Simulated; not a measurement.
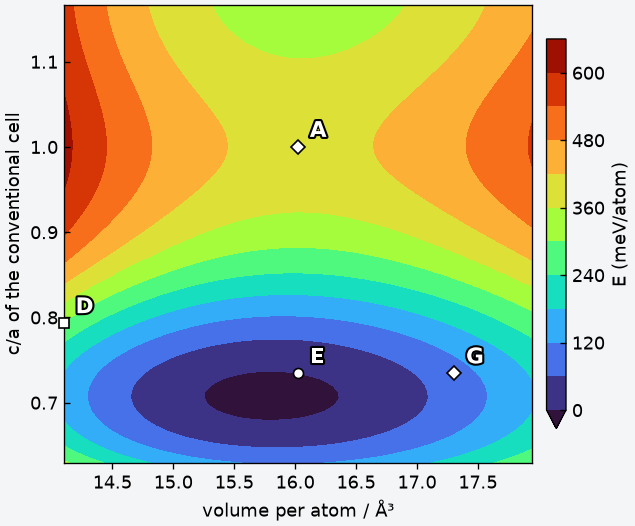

Mo (Fm-3m, No. 225; 1 atom in the cell). 
- The energy is mapped over volume and the cell's shape.
- First axis: volume per atom. Second axis: c/a of the conventional cell.
- Nothing is relaxed (symmetry fixes all fractional coordinates).
- The grid has 7 × 9 points.
- Points are written as (first, second).
- All energies are given in meV/atom relative to the lowest grid point.
- Theory: DFT PBE, scalar-relativistic, plane waves, PAW. Settings: cutoff 420 eV, k-mesh 22×22×22, gaussian smearing 0.15 eV, no spin polarisation.

The picture shows filled contours, lettered points. Between grid points the surface is interpolated.

> Rank the lettered points by energy, lowest first.

E (0 meV/atom), G (96 meV/atom), D (295 meV/atom), A (403 meV/atom).

> What kind of point is each of A, E: minimum, saddle, maximum or slope?

A: saddle point; E: minimum. (In these two coordinates alone; a stationary point may lie a little off the grid point.)

Timing: the run behind this took 6.5 min on one thread of Arm Neoverse V2. The command was `dft run input.yaml --threads 1 --pin off --max-ram 2048MiB --backend cpu --events-out ev --progress --plain --runs-dir out`. The host was shared, and the program was a development build.
